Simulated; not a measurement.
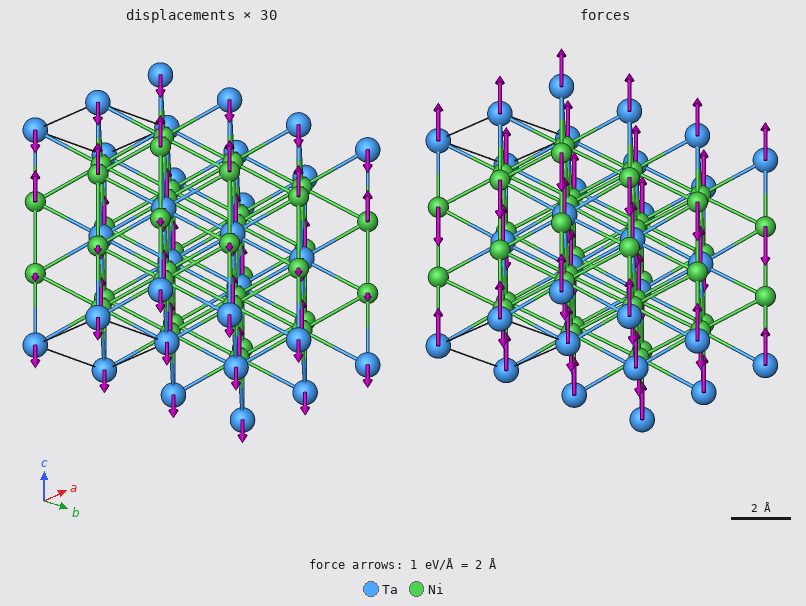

Left: crystalline TaNi2 (set up in I4/mmm) in its unrelaxed database cell, with purple arrows for the displacements applied to it (without the part that the change of the cell carries along). Right: the displaced structure with the computed forces. Besides, the cell is strained by −4.6 % along c and −1.6 % across it (volume −7.6 %). A ball-and-stick model of the conventional cell (2 times the calculation's cell), repeated 2 × 3 × 1 with one cell outlined, seen from a free direction. Lengths and directions refer to the drawn axes.

Method: DFT PBE, scalar-relativistic, plane waves, PAW. Settings: plane-wave cutoff 420 eV; k-point mesh 18 × 18 × 18; occupations gaussian; smearing width 0.1 eV; no spin polarisation.

> Describe the distortion and the response.

Atoms are displaced by up to 0.04 Å (root mean square over those that move 0.03 Å) relative to the cell: Ta 0.03 Å along −c. No relaxation follows. Energy change: +74.8 meV per atom. Pressure: 0.4 GPa before, 21.4 GPa after. The principal stresses (compression positive) are 26.8 GPa along c and 18.7 GPa across it. The largest force is 0.73 eV/Å, on a Ni atom. The forces point straight back along the displacements (cosine −0.97). Near-neighbour distances before and after: Ni–Ta 2.647 → 2.458 to 2.544 Å, Ni–Ni 2.595 → 2.510 Å, Ni–Ni 2.655 → 2.583 Å, Ni–Ta 2.599 → 2.528 to 2.572 Å. The space group (tolerance 0.01 Å) goes from I4/mmm (No. 139) to I4mm (No. 107).

Timing: of two timed runs behind this (PBE single point; inputs of 3 atoms), the shorter took 16 s of wall time and the longer 27 s, on one thread (processor not recorded). Launch command: `dft run input.yaml --threads 1 --pin off --max-ram 2560MiB --backend cpu --events-out ev --progress --plain --runs-dir out`. The program was a development build.
